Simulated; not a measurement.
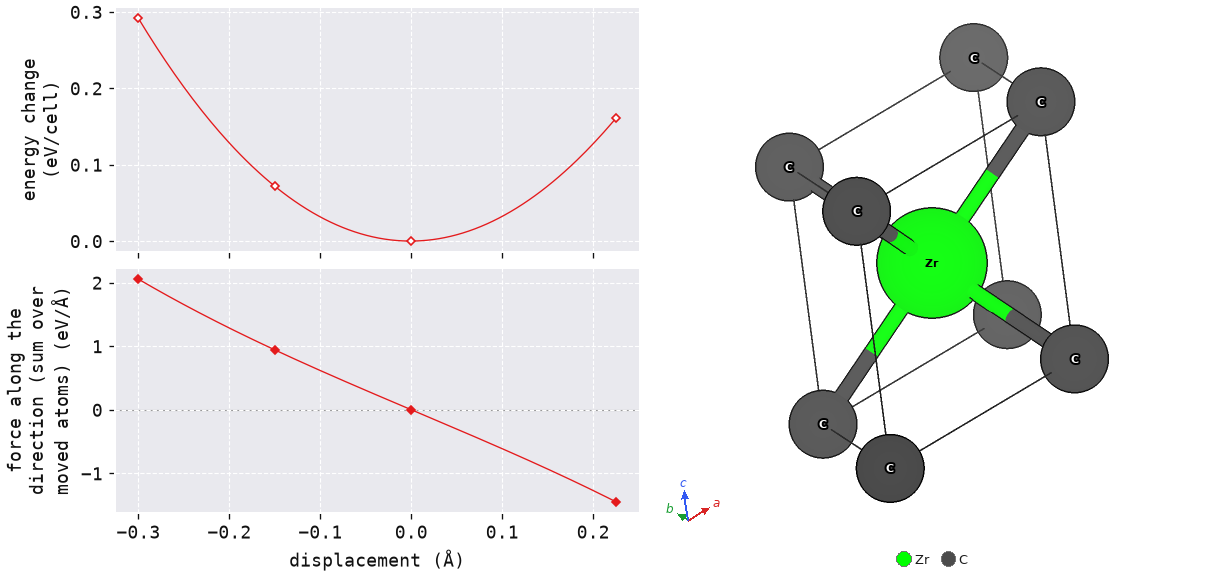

How it was computed, with an electronic-structure code: all atoms of one element of a crystal moved along a line, all else fixed, by plane-wave density functional theory with PAW datasets, free energies less that of the undisturbed cell; scalar-relativistic. Level: LDA, no spin polarisation.

- wave cutoff: 420 eV
- k mesh: 18×18×18
- occupations: Gaussian
- smearing width: 0.15 eV
- k shift: (0, 0, 0) (mesh steps)
- start: as given
- moved element: Zr
- direction: (0.7071, −0.7071, 0) (Cartesian unit vector)

Structure:
```xyz
2
Lattice="0.0000 2.3502 2.3502 2.3502 0.0000 2.3502 2.3502 2.3502 0.0000" Properties=species:S:1:pos:R:3 pbc="T T T"
Zr    2.3502    2.3502    2.3502
C     0.0000    0.0000    0.0000
```

Figure. Energy change and force along the direction (sum over moved atoms) against displacement for ZrC, space group Fm-3m (No. 225). The cell is drawn beside the plot.

The energy rises on both sides of the starting structure, which is therefore a minimum along this path. The energy change is 0.2914 eV/cell at displacement −0.300 Å and 0.1608 eV/cell at 0.225 Å; the lowest computed point is at displacement 0.000 Å (0.0000 eV/cell). The force along the direction (sum over moved atoms) falls from 2.05 eV/Å at displacement −0.300 Å to −1.45 eV/Å at 0.225 Å, and changes sign near 0.00 Å.

Limits of the calculation: reference crystal is not relaxed.

Cost: 4 of the runs behind this (LDA single point; inputs of 2 atoms) took 7.7 to 39 s of wall time each, on one thread of Arm Neoverse N1. Launch command: `dft run input.yaml --threads 1 --pin off --max-ram 1228MiB --backend cpu --events-out ev --progress --plain --runs-dir out`. The hosts were shared, so the times are rough. The program was a development build.
